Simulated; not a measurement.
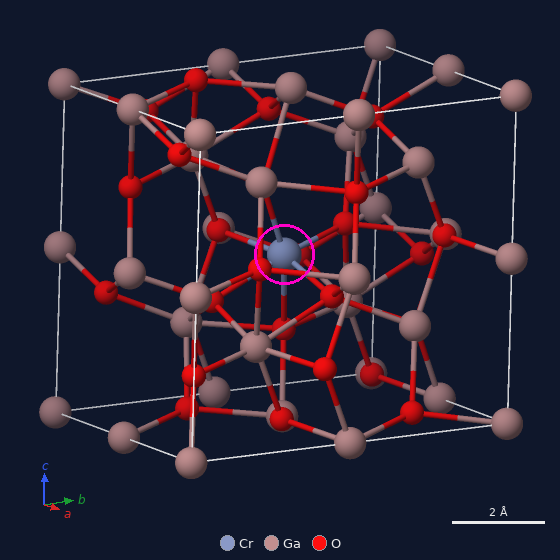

The figure gives a ball-and-stick picture of the atoms, viewed slightly off an axis. The parallelepiped is the supercell. The host is Ga₂O₃, in a cell of 40 sites, and the cell carries a charge of +1. A ring marks the defect's site.

### How does this supercell depart from the perfect host?

Chromium on a gallium site (a substitutional impurity). It is bonded to six O in a distorted octahedral arrangement at about 1.9 to 2.0 Å.

The calculation used DFT PBE, scalar-relativistic, plane waves, PAW, with wavefunction cutoff 420 eV, the zone sampled with 2×2×2 points, Gaussian smearing of 0.01 eV, collinear spins.

### Does the defect leave unpaired spin?

Yes, 2.0 μB in the cell.

The atoms were relaxed in the host's cell with the program, DFT PBE, scalar-relativistic, plane waves, PAW.

Timing: the PBE relaxation behind this (40 atoms in its input) took 14 s on 4 threads of AMD EPYC 9R45 (Zen 5), with a peak memory of 1.9 GiB. The machine was shared with other jobs. The program was a development build.
